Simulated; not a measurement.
NaNbN2

```
Na Nb N
1.0
     3.14413    0.00000    0.00000
    -1.57207    2.72290    0.00000
     0.00000    0.00000   16.93277
Na Nb N
3 3 6
Direct
  0.33333 0.66667 0.16667
  0.00000 0.00000 0.50000
  0.66667 0.33333 0.83333
  0.00000 0.00000 0.00000
  0.66667 0.33333 0.33333
  0.33333 0.66667 0.66667
  0.66667 0.33333 0.06548
  0.33333 0.66667 0.39882
  0.00000 0.00000 0.73215
  0.00000 0.00000 0.26785
  0.66667 0.33333 0.60118
  0.33333 0.66667 0.93452
```

Space group R-3m; a cell that goes back to a database of computed crystals (as listed there, or changed since), not necessarily the ambient phase; not relaxed (largest force 0.5 eV/Å); computed pressure about −4 GPa in this cell.

These are results of DFT, r2SCAN, PAW with the program's default frozen-core files, scalar-relativistic, not measurements.

Core electrons are frozen (PAW), and the valence fields are smoothed inside the atomic spheres.

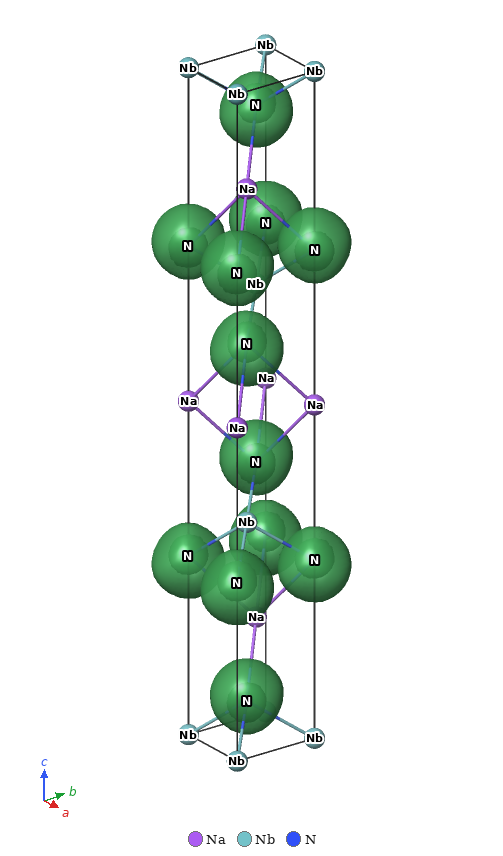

Figure 1. Isosurface of the ELF at 0.75 (green), seen slightly off an axis. Only the valence region is drawn (cores and ρ < 0.01 e/Å³ removed). Sticks mark near contacts.

### What do the ELF domains correspond to?

The ELF exceeds this value in six regions wrapped around N (the valence shell of each), counted in one cell of 12 atoms. Any copies at cell faces, edges or corners count once. Along the contacts the grid gives the following. Nb–N (2.13 Å): the ELF peaks at about 0.80 in the valence shell of N, 0.6 Å from its nucleus, and drops to about 0.25 between the two atoms (no shared electron pair shows on this line). Na–N (2.50 Å): the ELF peaks at about 0.85 in the valence shell of N, 0.7 Å from its nucleus, and is about 0.20 at the midpoint: a closed-shell, largely ionic contact.

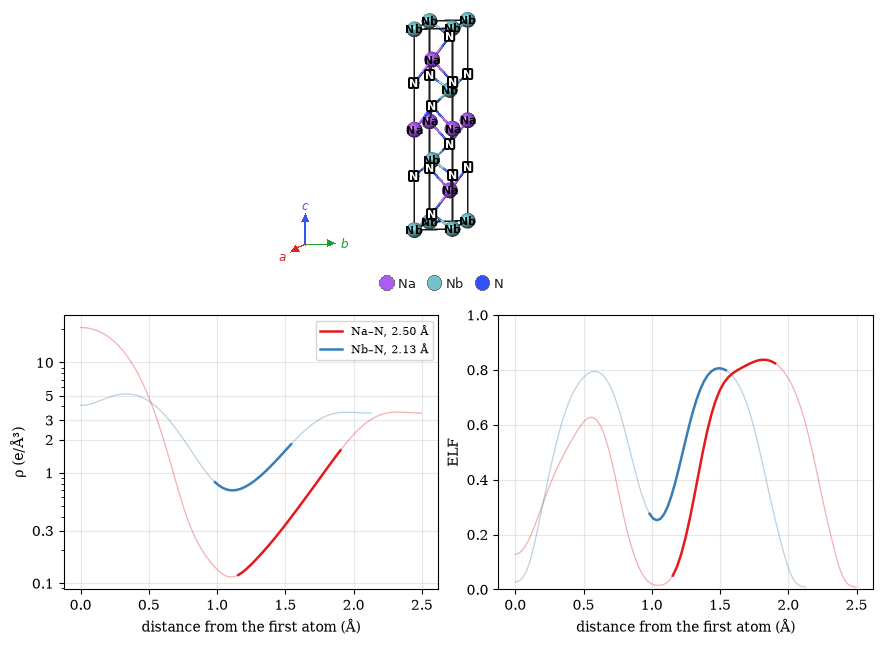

Figure 2. Valence charge density (pseudo) and electron localisation function along straight lines between neighbouring atoms. Thin, pale parts lie inside the atomic spheres. The structure is drawn too.

### Compare the contacts.

Na–N (2.50 Å): ρ is about 0.15 e/Å³ halfway; the ELF peaks at about 0.85 in the valence shell of N, 0.7 Å from its nucleus, and is about 0.20 at the midpoint; an ionic contact with no shared pair.
Nb–N (2.13 Å): the density is about 0.71 e/Å³ at the midpoint; the ELF peaks at about 0.80 in the valence shell of N, 0.6 Å from its nucleus, and drops to about 0.25 between the two atoms: no localised pair shows between them.

### Does the calculation make it a metal, or give it a gap?

It is gapped, with a Kohn–Sham gap of 1.3 eV at the computed k-points (the band edges may lie off the mesh, which would make the gap smaller).

Run time: the run behind this (4 atoms in its input) took 64 s (wall time) on one thread of Arm Neoverse V1. Command: `dft run input.yaml --threads 1 --pin off --max-ram 4096MiB --backend cpu --events-out ev --progress --plain --runs-dir out`. The host was shared, so the time is rough. The program was a development build.
